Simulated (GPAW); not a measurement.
```
Mo
1.0
     3.13594    0.00000    0.00000
     0.00000    3.13594    0.00000
     0.00000    0.00000    3.16762
Mo
2
Cartesian
  0.0000 0.0000 0.0000
  1.5680 1.5680 1.5838
```

Space group I4/mmm; a cell that goes back to a database of computed crystals (as listed there, or changed since), not necessarily the ambient phase; computed pressure about 3 GPa in this cell.

Level of theory: GPAW, Kohn-Sham DFT of a periodic cell, PBE, GPAW PAW data sets (gpaw-data 1.2.1).

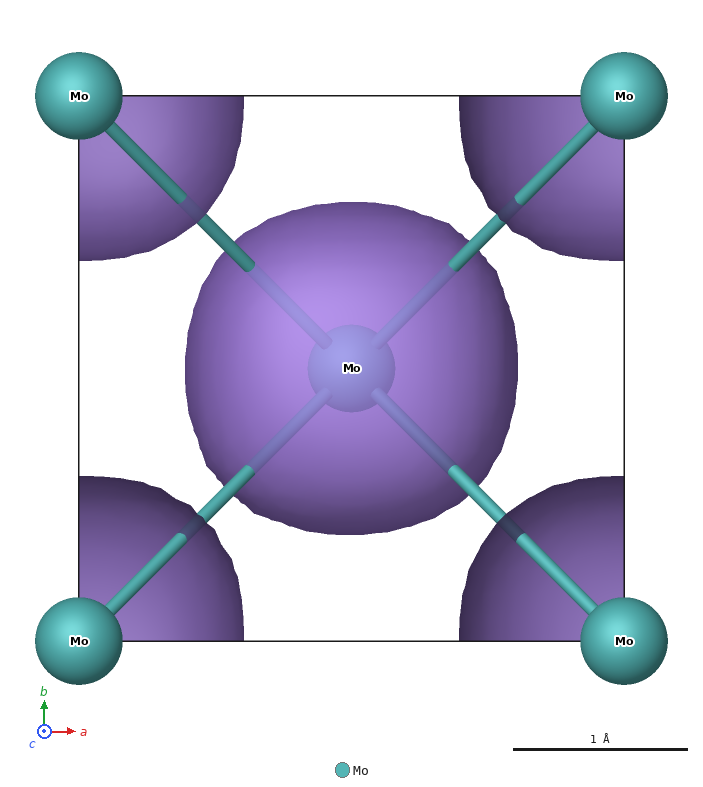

Mo. Isosurface of the valence pseudo-density at 0.6 e/Å³ (purple), seen along the c axis. Sticks mark near contacts.

In a PAW calculation such maps are meaningful between the atoms, not at the nuclei.

Which contacts does the surface bridge?

At this value the density breaks into separate islands; it holds about 70 % of the electrons treated as valence. It bridges none of the near contacts. It is pinched off along the sampled Mo–Mo (2.72 Å) contacts. On the grid the lowest density along these lines, outside the cores, is 0.38 e/Å³ (Mo–Mo, 2.72 Å).

Run time: the PBE single point behind this needed 23 s of wall time on one thread of Arm Neoverse V1. The host was shared, so the time is rough.
